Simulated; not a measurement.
**Geometry relaxation, with input and output: WS2 (part 3 of 3)**

Continued. System: WS2 (slab, 18 atoms in the cell). Method: DFT PBEsol, scalar-relativistic, plane waves, PAW, no spin polarisation; cutoff 420 eV, 9×2×1 k-mesh, Gaussian smearing of 0.05 eV. The structure derives from an entry of the Crystallography Open Database. The input holds or restrains some coordinates. It belongs to a series of runs on one base structure; here: lower part held, upper part relaxed from the bulk's places.

Geometry of the input (Å; fractional positions):
```
3.1476  0.0000  0.0000
-3.1476  12.8699  0.0000
0.0000  0.0000  21.5180
S  0.1415  0.1415  0.3485
S  0.1415  0.6415  0.3485
S  0.9004  0.4004  0.3691
S  0.9004  0.9004  0.3691
W  0.5309  0.0309  0.4006
W  0.5309  0.5309  0.4006
S  0.6714  0.1714  0.4740
S  0.6714  0.6714  0.4740
S  0.4303  0.4303  0.4945
S  0.4303  0.9303  0.4945
W  0.0608  0.0608  0.5260
W  0.0608  0.5608  0.5260
S  0.2013  0.2013  0.5994
S  0.2013  0.7013  0.5994
S  0.9602  0.4602  0.6199
S  0.9602  0.9602  0.6199
W  0.5907  0.0907  0.6515
W  0.5907  0.5907  0.6515
```

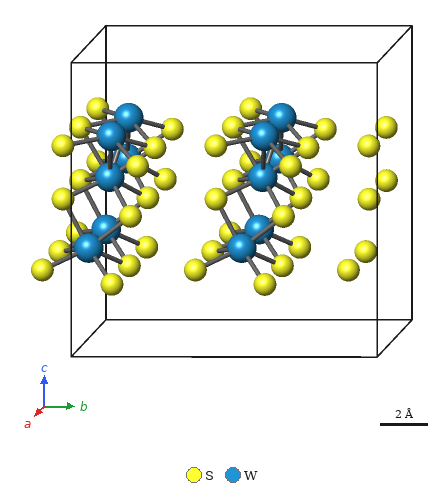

*The geometry at step 8 of the log (ball-and-stick view of the 2 × 1 repeat of the cell, with the vacuum cut short, seen slightly off an axis; bonded neighbours outside the cell are drawn too).*

### What the program printed, continued
```
  k-point 9: bands = ["-73.6359", "-73.6359", "-73.4476", "-73.4476", "-73.3696", "-73.3696", "-38.1399", "-38.1399", "-38.1201", "-38.1201", "-37.8604", "-37.8604", "-37.7744", "-37.7744", "-37.7713", "-37.7713", "-37.7137", "-37.7137", "-37.6395", "-37.6395", "-37.6036", "-37.6036", "-37.5800", "-37.5800", "-12.5395", "-12.4931", "-12.4158", "-12.3322", "-12.1423", "-12.1376", "-11.8597", "-11.8325", "-10.6950", "-10.6669", "-10.6095", "-10.5779", "-5.9259", "-5.9229", "-5.7072", "-5.7030", "-4.9032", "-4.8885", "-4.5922", "-4.4722", "-4.4529", "-4.4335", "-4.2331", "-4.0832", "-3.8964", "-3.8739", "-3.4984", "-3.3083", "-3.2937", "-3.2901", "-2.9540", "-2.9497", "-2.8737", "-2.8230", "-2.6019", "-2.5944", "-2.1432", "-2.0332", "-2.0188", "-1.9199", "-1.8650", "-1.8207", "-1.3728", "-1.3046", "-1.1261", "-1.0881", "-0.7952", "-0.7890", "0.1699", "0.2003", "0.6742", "0.7052", "0.8148", "0.8574", "1.2257", "1.2463", "1.5254", "1.6366", "2.4411", "2.4536", "3.0074", "3.2586", "3.5030", "3.6226", "3.6734", "3.7514", "3.8035", "3.8376", "4.1355", "4.1532", "4.5849", "4.6499"]
--- Relaxed structure (13 steps of the walk, 12 accepted, 0 SCFs on fresh bases) ---
  F+E_penalty+E_count = -72164.12575509 eV   max|allowed force component| = 5.462e-3 eV/Å
  atoms:
    - { symbol: S, position: [0.14145358859999999, 0.14145358859999999, 0.3485458632] }
    - { symbol: S, position: [0.1414535885999998, 0.6414535885999999, 0.3485458632] }
    - { symbol: S, position: [0.9004252601, 0.40042526009999996, 0.3691076061] }
    - { symbol: S, position: [0.9004252600999999, 0.9004252600999999, 0.3691076061] }
    - { symbol: W, position: [0.5308948231, 0.030894823099999996, 0.4006316593] }
    - { symbol: W, position: [0.5308948230999999, 0.5308948230999999, 0.4006316593] }
    - { symbol: S, position: [0.6718065811321278, 0.17191670564507058, 0.47424839244236255] }
    - { symbol: S, position: [0.6718065811321278, 0.6719167056450706, 0.47424839244236255] }
    - { symbol: S, position: [0.4364658943489268, 0.43657416848240194, 0.49720452166082313] }
    - { symbol: S, position: [0.4364658943489267, 0.9365741684824018, 0.49720452166082313] }
    - { symbol: W, position: [0.06650495120786934, 0.0665945466231831, 0.530974670859571] }
    - { symbol: W, position: [0.06650495120786915, 0.566594546623183, 0.530974670859571] }
    - { symbol: S, position: [0.21911039899182863, 0.2192096288300244, 0.6027396439320181] }
    - { symbol: S, position: [0.2191103989918285, 0.7192096288300244, 0.6027396439320181] }
    - { symbol: S, position: [0.9609955021410355, 0.46107222215114324, 0.629303956450663] }
    - { symbol: S, position: [0.960995502141035, 0.961072222151143, 0.629303956450663] }
    - { symbol: W, position: [0.5964015326452667, 0.09648660577946364, 0.6385353929374907] }
    - { symbol: W, position: [0.5964015326452667, 0.5964866057794638, 0.6385353929374907] }
```

### Trajectory as extended XYZ (Å, eV, eV/Å), 12 of the 13 frames kept, from step=1 to step=13
```
18
Lattice="3.1476 0.0000 0.0000 -3.1476 12.8699 0.0000 0.0000 0.0000 21.5180" Properties=species:S:1:pos:R:3:forces:R:3 step=1 energy=-72163.62303
S     0.0000    1.8205    7.5000   -0.0028  -0.6877   0.1515
S    -1.5738    8.2554    7.5000   -0.0028  -0.6877   0.1515
S     1.5738    5.1534    7.9424   -0.0014   0.6789  -0.1364
S     0.0000   11.5884    7.9424   -0.0014   0.6789  -0.1364
W     1.5738    0.3976    8.6208    0.0043  -0.0315  -0.1308
W     0.0000    6.8326    8.6208    0.0043  -0.0315  -0.1308
S     1.5738    2.2054   10.1986   -0.0002  -0.0464  -0.0064
S     0.0000    8.6403   10.1986   -0.0002  -0.0464  -0.0064
S     0.0000    5.5383   10.6410    0.0050   0.0852   0.0264
S    -1.5738   11.9733   10.6410    0.0050   0.0852   0.0264
W     0.0000    0.7825   11.3194   -0.0050  -0.0487  -0.0967
W    -1.5738    7.2175   11.3194   -0.0050  -0.0487  -0.0967
S     0.0000    2.5903   12.8972    0.0007  -0.0939   1.1266
S    -1.5738    9.0252   12.8972    0.0007  -0.0939   1.1266
S     1.5738    5.9232   13.3396   -0.0002   0.4078   1.0269
S     0.0000   12.3582   13.3396   -0.0002   0.4078   1.0269
W     1.5738    1.1674   14.0180   -0.0004  -0.2635  -1.9615
W     0.0000    7.6024   14.0180   -0.0004  -0.2635  -1.9615
18
Lattice="3.1476 0.0000 0.0000 -3.1476 12.8699 0.0000 0.0000 0.0000 21.5180" Properties=species:S:1:pos:R:3:forces:R:3 step=2 energy=-72164.08346
S     0.0000    1.8205    7.5000    0.0012  -0.7009   0.1936
S    -1.5738    8.2554    7.5000    0.0012  -0.7009   0.1936
S     1.5738    5.1534    7.9424   -0.0038   0.6564  -0.0513
S     0.0000   11.5884    7.9424   -0.0038   0.6564  -0.0513
W     1.5738    0.3976    8.6208    0.0024  -0.0130  -0.2881
W     0.0000    6.8326    8.6208    0.0024  -0.0130  -0.2881
S     1.5737    2.1918   10.2191    0.0017   0.0173  -0.0352
S    -0.0001    8.6267   10.2191    0.0017   0.0173  -0.0352
S     0.0003    5.5632   10.6620   -0.0034  -0.0216  -0.0422
S    -1.5735   11.9981   10.6620   -0.0034  -0.0216  -0.0422
W    -0.0002    0.7927   11.3739    0.0027  -0.0085  -0.2855
W    -1.5740    7.2276   11.3739    0.0027  -0.0085  -0.2855
S     0.0000    2.6506   12.9431   -0.0010   0.3401   0.0464
S    -1.5738    9.0855   12.9431   -0.0010   0.3401   0.0464
S     1.5737    5.8829   13.3977   -0.0007  -0.3133   0.1766
S    -0.0001   12.3178   13.3977   -0.0007  -0.3133   0.1766
W     1.5738    1.1426   13.8248    0.0008   0.0443   0.2864
W     0.0000    7.5776   13.8248    0.0008   0.0443   0.2864
18
Lattice="3.1476 0.0000 0.0000 -3.1476 12.8699 0.0000 0.0000 0.0000 21.5180" Properties=species:S:1:pos:R:3:forces:R:3 step=3 energy=-72164.10325
S     0.0000    1.8205    7.5000    0.0021  -0.7036   0.2353
S    -1.5738    8.2554    7.5000    0.0021  -0.7036   0.2353
S     1.5738    5.1534    7.9424   -0.0042   0.6705   0.0038
S     0.0000   11.5884    7.9424   -0.0042   0.6705   0.0038
W     1.5738    0.3976    8.6208    0.0018   0.0223  -0.1808
W     0.0000    6.8326    8.6208    0.0018   0.0223  -0.1808
S     1.5739    2.1875   10.2326    0.0005   0.0376   0.0877
S     0.0001    8.6224   10.2326    0.0005   0.0376   0.0877
S     0.0002    5.5823   10.6776   -0.0012  -0.0149   0.0970
S    -1.5736   12.0172   10.6776   -0.0012  -0.0149   0.0970
W    -0.0001    0.8061   11.4135    0.0008  -0.0072  -0.1669
W    -1.5739    7.2410   11.4135    0.0008  -0.0072  -0.1669
S    -0.0001    2.6781   13.0058   -0.0003   0.0612  -0.0434
S    -1.5739    9.1130   13.0058   -0.0003   0.0612  -0.0434
S     1.5736    5.8941   13.4682   -0.0006  -0.0627   0.0090
S    -0.0002   12.3290   13.4682   -0.0006  -0.0627   0.0090
W     1.5736    1.1633   13.8937    0.0010  -0.0033  -0.0414
W    -0.0002    7.5983   13.8937    0.0010  -0.0033  -0.0414
18
Lattice="3.1476 0.0000 0.0000 -3.1476 12.8699 0.0000 0.0000 0.0000 21.5180" Properties=species:S:1:pos:R:3:forces:R:3 step=4 energy=-72164.10942
S     0.0000    1.8205    7.5000    0.0020  -0.7078   0.2117
S    -1.5738    8.2554    7.5000    0.0020  -0.7078   0.2117
S     1.5738    5.1534    7.9424   -0.0042   0.6693  -0.0181
S     0.0000   11.5884    7.9424   -0.0042   0.6693  -0.0181
W     1.5738    0.3976    8.6208    0.0020   0.0249  -0.2022
W     0.0000    6.8326    8.6208    0.0020   0.0249  -0.2022
S     1.5740    2.1963   10.2245    0.0001  -0.0048   0.0112
S     0.0002    8.6313   10.2245    0.0001  -0.0048   0.0112
S     0.0001    5.5764   10.6741   -0.0005   0.0125   0.0228
S    -1.5737   12.0113   10.6741   -0.0005   0.0125   0.0228
W     0.0000    0.8064   11.3910    0.0003   0.0004  -0.0274
W    -1.5738    7.2414   11.3910    0.0003   0.0004  -0.0274
S    -0.0001    2.6844   12.9781   -0.0003  -0.0023   0.0057
S    -1.5739    9.1193   12.9781   -0.0003  -0.0023   0.0057
S     1.5736    5.8920   13.4462   -0.0003   0.0082   0.0372
S    -0.0002   12.3269   13.4462   -0.0003   0.0082   0.0372
W     1.5737    1.1658   13.8669    0.0006  -0.0004  -0.0411
W    -0.0001    7.6008   13.8669    0.0006  -0.0004  -0.0411
18
Lattice="3.1476 0.0000 0.0000 -3.1476 12.8699 0.0000 0.0000 0.0000 21.5180" Properties=species:S:1:pos:R:3:forces:R:3 step=5 energy=-72164.11148
S     0.0000    1.8205    7.5000    0.0022  -0.7098   0.1956
S    -1.5738    8.2554    7.5000    0.0022  -0.7098   0.1956
S     1.5738    5.1534    7.9424   -0.0042   0.6751   0.0004
S     0.0000   11.5884    7.9424   -0.0042   0.6751   0.0004
W     1.5738    0.3976    8.6208    0.0019   0.0306  -0.2024
W     0.0000    6.8326    8.6208    0.0019   0.0306  -0.2024
S     1.5740    2.2073   10.2129    0.0001  -0.0007  -0.0011
S     0.0002    8.6422   10.2129    0.0001  -0.0007  -0.0011
S     0.0001    5.5924   10.6847    0.0001  -0.0149   0.0063
S    -1.5737   12.0273   10.6847    0.0001  -0.0149   0.0063
W     0.0001    0.8261   11.3888   -0.0001   0.0250  -0.0006
W    -1.5738    7.2610   11.3888   -0.0001   0.0250  -0.0006
S     0.0000    2.7225   12.9559   -0.0001  -0.0018   0.0068
S    -1.5738    9.1575   12.9559   -0.0001  -0.0018   0.0068
S     1.5737    5.9310   13.4609    0.0000   0.0029   0.0245
S    -0.0001   12.3660   13.4609    0.0000   0.0029   0.0245
W     1.5738    1.2106   13.8555    0.0001  -0.0064  -0.0294
W     0.0000    7.6455   13.8555    0.0001  -0.0064  -0.0294
18
Lattice="3.1476 0.0000 0.0000 -3.1476 12.8699 0.0000 0.0000 0.0000 21.5180" Properties=species:S:1:pos:R:3:forces:R:3 step=6 energy=-72164.11236
S     0.0000    1.8205    7.5000    0.0021  -0.7127   0.1802
S    -1.5738    8.2554    7.5000    0.0021  -0.7127   0.1802
S     1.5738    5.1534    7.9424   -0.0041   0.6806   0.0180
S     0.0000   11.5884    7.9424   -0.0041   0.6806   0.0180
W     1.5738    0.3976    8.6208    0.0020   0.0322  -0.1964
W     0.0000    6.8326    8.6208    0.0020   0.0322  -0.1964
S     1.5741    2.2182   10.2013    0.0000  -0.0030   0.0001
S     0.0003    8.6531   10.2013    0.0000  -0.0030   0.0001
S     0.0002    5.6063   10.6948    0.0002   0.0025  -0.0062
S    -1.5736   12.0413   10.6948    0.0002   0.0025  -0.0062
W     0.0001    0.8462   11.3878   -0.0003   0.0067   0.0106
W    -1.5737    7.2811   11.3878   -0.0003   0.0067   0.0106
S     0.0001    2.7579   12.9378    0.0001   0.0068   0.0101
S    -1.5737    9.1928   12.9378    0.0001   0.0068   0.0101
S     1.5738    5.9650   13.4749    0.0003  -0.0019   0.0133
S     0.0000   12.4000   13.4749    0.0003  -0.0019   0.0133
W     1.5739    1.2497   13.8435   -0.0003  -0.0111  -0.0297
W     0.0001    7.6846   13.8435   -0.0003  -0.0111  -0.0297
18
Lattice="3.1476 0.0000 0.0000 -3.1476 12.8699 0.0000 0.0000 0.0000 21.5180" Properties=species:S:1:pos:R:3:forces:R:3 step=8 energy=-72164.10378 accepted=F
S     0.0000    1.8205    7.5000   -0.0019  -0.6797   0.1658
S    -1.5738    8.2554    7.5000   -0.0019  -0.6797   0.1658
S     1.5738    5.1534    7.9424    0.0022   0.6882   0.1500
S     0.0000   11.5884    7.9424    0.0022   0.6882   0.1500
W     1.5738    0.3976    8.6208   -0.0003   0.0489  -0.2292
W     0.0000    6.8326    8.6208   -0.0003   0.0489  -0.2292
S     1.5743    2.2576   10.1619   -0.0066  -0.0107  -0.0968
S     0.0005    8.6926   10.1619   -0.0066  -0.0107  -0.0968
S     0.0005    5.6858   10.7441   -0.0026  -0.0354  -0.1371
S    -1.5733   12.1207   10.7441   -0.0026  -0.0354  -0.1371
W     0.0002    0.9436   11.4201    0.0114  -0.0417  -0.0113
W    -1.5736    7.3786   11.4201    0.0114  -0.0417  -0.0113
S     0.0003    2.9606   12.8721   -0.0002  -0.1037   0.1370
S    -1.5735    9.3955   12.8721   -0.0002  -0.1037   0.1370
S     1.5745    6.0683   13.5753   -0.0022   0.2908  -0.0002
S     0.0007   12.5033   13.5753   -0.0022   0.2908  -0.0002
W     1.5742    1.4010   13.7020    0.0002  -0.1565   0.0219
W     0.0004    7.8360   13.7020    0.0002  -0.1565   0.0219
18
Lattice="3.1476 0.0000 0.0000 -3.1476 12.8699 0.0000 0.0000 0.0000 21.5180" Properties=species:S:1:pos:R:3:forces:R:3 step=9 energy=-72164.11560
S     0.0000    1.8205    7.5000    0.0012  -0.7138   0.1678
S    -1.5738    8.2554    7.5000    0.0012  -0.7138   0.1678
S     1.5738    5.1534    7.9424   -0.0027   0.6769   0.0397
S     0.0000   11.5884    7.9424   -0.0027   0.6769   0.0397
W     1.5738    0.3976    8.6208    0.0013   0.0431  -0.2142
W     0.0000    6.8326    8.6208    0.0013   0.0431  -0.2142
S     1.5741    2.2253   10.1928   -0.0001   0.0115  -0.0066
S     0.0003    8.6603   10.1928   -0.0001   0.0115  -0.0066
S     0.0003    5.6240   10.7042   -0.0003   0.0153  -0.0108
S    -1.5735   12.0589   10.7042   -0.0003   0.0153  -0.0108
W     0.0002    0.8681   11.3974    0.0006  -0.0374   0.0285
W    -1.5736    7.3030   11.3974    0.0006  -0.0374   0.0285
S     0.0001    2.8027   12.9285   -0.0003   0.0445   0.0114
S    -1.5737    9.2377   12.9285   -0.0003   0.0445   0.0114
S     1.5739    5.9829   13.4996    0.0001  -0.0495   0.0003
S     0.0001   12.4178   13.4996    0.0001  -0.0495   0.0003
W     1.5739    1.2769   13.8036    0.0003   0.0093  -0.0161
W     0.0001    7.7118   13.8036    0.0003   0.0093  -0.0161
18
Lattice="3.1476 0.0000 0.0000 -3.1476 12.8699 0.0000 0.0000 0.0000 21.5180" Properties=species:S:1:pos:R:3:forces:R:3 step=10 energy=-72164.11646
S     0.0000    1.8205    7.5000   -0.0026  -0.6652   0.2034
S    -1.5738    8.2554    7.5000   -0.0026  -0.6652   0.2034
S     1.5738    5.1534    7.9424    0.0027   0.6616   0.1190
S     0.0000   11.5884    7.9424    0.0027   0.6616   0.1190
W     1.5738    0.3976    8.6208   -0.0005   0.0313  -0.3165
W     0.0000    6.8326    8.6208   -0.0005   0.0313  -0.3165
S     1.5742    2.2295   10.1864   -0.0024   0.0701  -0.0553
S     0.0004    8.6645   10.1864   -0.0024   0.0701  -0.0553
S     0.0007    5.6547   10.7177   -0.0009  -0.0575  -0.0326
S    -1.5731   12.0896   10.7177   -0.0009  -0.0575  -0.0326
W     0.0006    0.9003   11.4306    0.0044  -0.0982  -0.1300
W    -1.5732    7.3353   11.4306    0.0044  -0.0982  -0.1300
S     0.0001    2.8857   12.9286   -0.0008  -0.0545   0.0876
S    -1.5737    9.3206   12.9286   -0.0008  -0.0545   0.0876
S     1.5742    5.9845   13.5535   -0.0012   0.1035   0.0247
S     0.0004   12.4195   13.5535   -0.0012   0.1035   0.0247
W     1.5740    1.3029   13.7096    0.0014   0.0086   0.0997
W     0.0002    7.7379   13.7096    0.0014   0.0086   0.0997
18
Lattice="3.1476 0.0000 0.0000 -3.1476 12.8699 0.0000 0.0000 0.0000 21.5180" Properties=species:S:1:pos:R:3:forces:R:3 step=11 energy=-72164.12365
S     0.0000    1.8205    7.5000   -0.0003  -0.6915   0.1901
S    -1.5738    8.2554    7.5000   -0.0003  -0.6915   0.1901
S     1.5738    5.1534    7.9424    0.0018   0.6610   0.0683
S     0.0000   11.5884    7.9424    0.0018   0.6610   0.0683
W     1.5738    0.3976    8.6208    0.0017   0.0420  -0.2570
W     0.0000    6.8326    8.6208    0.0017   0.0420  -0.2570
S     1.5753    2.2205   10.1972    0.0004  -0.0194   0.0084
S     0.0015    8.6554   10.1972    0.0004  -0.0194   0.0084
S     0.0022    5.6257   10.7035   -0.0025   0.0225   0.0031
S    -1.5716   12.0607   10.7035   -0.0025   0.0225   0.0031
W     0.0023    0.8680   11.4178   -0.0079   0.0265   0.0504
W    -1.5715    7.3030   11.4178   -0.0079   0.0265   0.0504
S    -0.0006    2.8359   12.9543    0.0005  -0.0356  -0.0058
S    -1.5744    9.2708   12.9543    0.0005  -0.0356  -0.0058
S     1.5735    5.9630   13.5326   -0.0008   0.0024   0.0062
S    -0.0003   12.3980   13.5326   -0.0008   0.0024   0.0062
W     1.5734    1.2703   13.7563    0.0071  -0.0087  -0.0644
W    -0.0004    7.7052   13.7563    0.0071  -0.0087  -0.0644
18
Lattice="3.1476 0.0000 0.0000 -3.1476 12.8699 0.0000 0.0000 0.0000 21.5180" Properties=species:S:1:pos:R:3:forces:R:3 step=12 energy=-72164.12535
S     0.0000    1.8205    7.5000   -0.0071  -0.6755   0.2112
S    -1.5738    8.2554    7.5000   -0.0071  -0.6755   0.2112
S     1.5738    5.1534    7.9424   -0.0009   0.6506   0.0752
S     0.0000   11.5884    7.9424   -0.0009   0.6506   0.0752
W     1.5738    0.3976    8.6208   -0.0158   0.0274  -0.2776
W     0.0000    6.8326    8.6208   -0.0158   0.0274  -0.2776
S     1.5664    2.2133   10.2045    0.0143   0.0054  -0.0062
S    -0.0074    8.6482   10.2045    0.0143   0.0054  -0.0062
S    -0.0072    5.6216   10.7009    0.0154  -0.0075  -0.0096
S    -1.5810   12.0565   10.7009    0.0154  -0.0075  -0.0096
W    -0.0070    0.8597   11.4265    0.0140  -0.0088  -0.0042
W    -1.5808    7.2946   11.4265    0.0140  -0.0088  -0.0042
S    -0.0008    2.8229   12.9682   -0.0027  -0.0093   0.0103
S    -1.5746    9.2578   12.9682   -0.0027  -0.0093   0.0103
S     1.5732    5.9344   13.5402   -0.0019   0.0205   0.0034
S    -0.0006   12.3693   13.5402   -0.0019   0.0205   0.0034
W     1.5730    1.2432   13.7408   -0.0154  -0.0028  -0.0025
W    -0.0008    7.6782   13.7408   -0.0154  -0.0028  -0.0025
18
Lattice="3.1476 0.0000 0.0000 -3.1476 12.8699 0.0000 0.0000 0.0000 21.5180" Properties=species:S:1:pos:R:3:forces:R:3 step=13 energy=-72164.12576
S     0.0000    1.8205    7.5000   -0.0025  -0.6740   0.2107
S    -1.5738    8.2554    7.5000   -0.0025  -0.6740   0.2107
S     1.5738    5.1534    7.9424    0.0015   0.6484   0.0716
S     0.0000   11.5884    7.9424    0.0015   0.6484   0.0716
W     1.5738    0.3976    8.6208   -0.0020   0.0272  -0.2809
W     0.0000    6.8326    8.6208   -0.0020   0.0272  -0.2809
S     1.5735    2.2125   10.2049   -0.0024  -0.0036  -0.0023
S    -0.0003    8.6475   10.2049   -0.0024  -0.0036  -0.0023
S    -0.0003    5.6187   10.6988    0.0016   0.0029   0.0013
S    -1.5741   12.0536   10.6988    0.0016   0.0029   0.0013
W    -0.0003    0.8571   11.4255    0.0055  -0.0009   0.0015
W    -1.5741    7.2920   11.4255    0.0055  -0.0009   0.0015
S    -0.0003    2.8212   12.9697   -0.0013  -0.0019   0.0002
S    -1.5741    9.2561   12.9697   -0.0013  -0.0019   0.0002
S     1.5736    5.9339   13.5413   -0.0001   0.0024  -0.0025
S    -0.0002   12.3689   13.5413   -0.0001   0.0024  -0.0025
W     1.5735    1.2418   13.7400   -0.0003  -0.0004   0.0005
W    -0.0003    7.6767   13.7400   -0.0003  -0.0004   0.0005
```

### Summary

```csv
quantity,value
outcome,converged under the restraints of the input
electrons treated,156
free energy,−72164.1258 eV
"work function, top face",4.17 eV
"work function, bottom face",6.26 eV
Fermi energy,0.836 eV
gap on the k-point mesh,none (metallic)
final volume,871.68 Å³
work function (upper face),4.17 eV
"largest force (length of the vector) at the end, held atoms and coordinates included",0.706 eV/Å
hardware,"4 threads of Intel Xeon (Granite Rapids), 32 GiB of memory available, shared host"
wall time,3.2 min (CPU time 13 min)
peak memory,2.2 GiB
```

### Notes

The program warns: the k-point mesh lowers the symmetry that the run can use; the exchange-correlation potential is rough where the density is thin. Spin–orbit coupling is left out, which matters for W.
